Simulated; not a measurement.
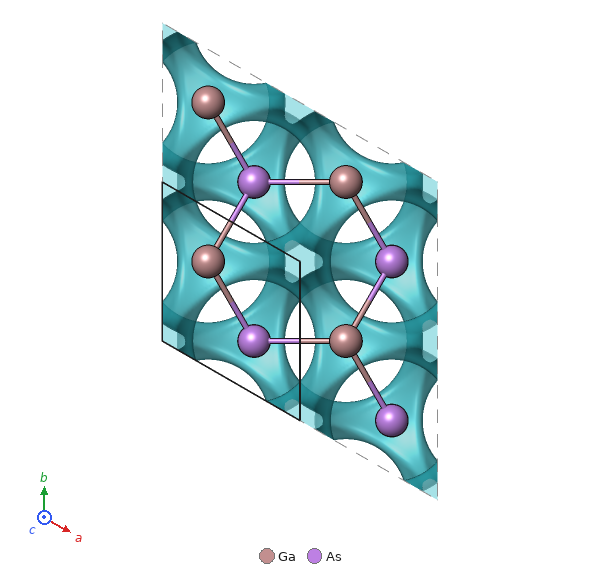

The teal surface encloses the points that the centre of a probe sphere of radius 0.75 Å can occupy in GaAs in space group P6_3mc, computed on a grid of about 0.11 Å (2×2×1 cells shown, view along the c axis; pale faces close the region where the box cuts it).

The atoms' radii are covalent radii (Cordero): Ga 1.22 Å, As 1.19 Å.

Origin of the cell: the end point of a relaxation with the program, DFT PBE, scalar-relativistic, plane waves, PAW.

```cif
data_structure
_symmetry_space_group_name_H-M 'P 1'
_symmetry_Int_Tables_number 1
_cell_length_a 4.0492
_cell_length_b 4.0492
_cell_length_c 6.6730
_cell_angle_alpha 90.000
_cell_angle_beta 90.000
_cell_angle_gamma 120.000
_cell_volume 94.75
loop_
_atom_site_label
_atom_site_type_symbol
_atom_site_fract_x
_atom_site_fract_y
_atom_site_fract_z
_atom_site_occupancy
Ga1 Ga 0.33333 0.66667 0.99991 1
Ga2 Ga 0.66667 0.33333 0.49991 1
As1 As 0.33333 0.66667 0.37409 1
As2 As 0.66667 0.33333 0.87409 1
```

**Do these regions connect?**

Where they connect, they form a three-dimensional network.

**What share of the cell can the probe's centre reach?**

About 14 % of the volume (13 Å³ of 94.8 Å³).

**Give the largest included and the largest free sphere.**

The largest sphere that fits anywhere has a diameter of 2.89 Å; the largest that can travel through the crystal, about 2.2 Å.

**How does the connectivity change as the probe shrinks?**

Below a radius of about 1.12 Å the space forms one-dimensional channels along [001]. Below a radius of about 0.95 Å the space forms a three-dimensional network. These are grid estimates, good to about 0.05 Å.

A run of the PBE cell relaxation behind this (4 atoms in its input) took 1.7 min (wall time) on one thread of Arm Neoverse V1. The command was `dft run input.yaml --threads 1 --pin off --max-ram 2560MiB --backend cpu --events-out ev --progress --plain --runs-dir out`. The host was shared, and the program was a development build.
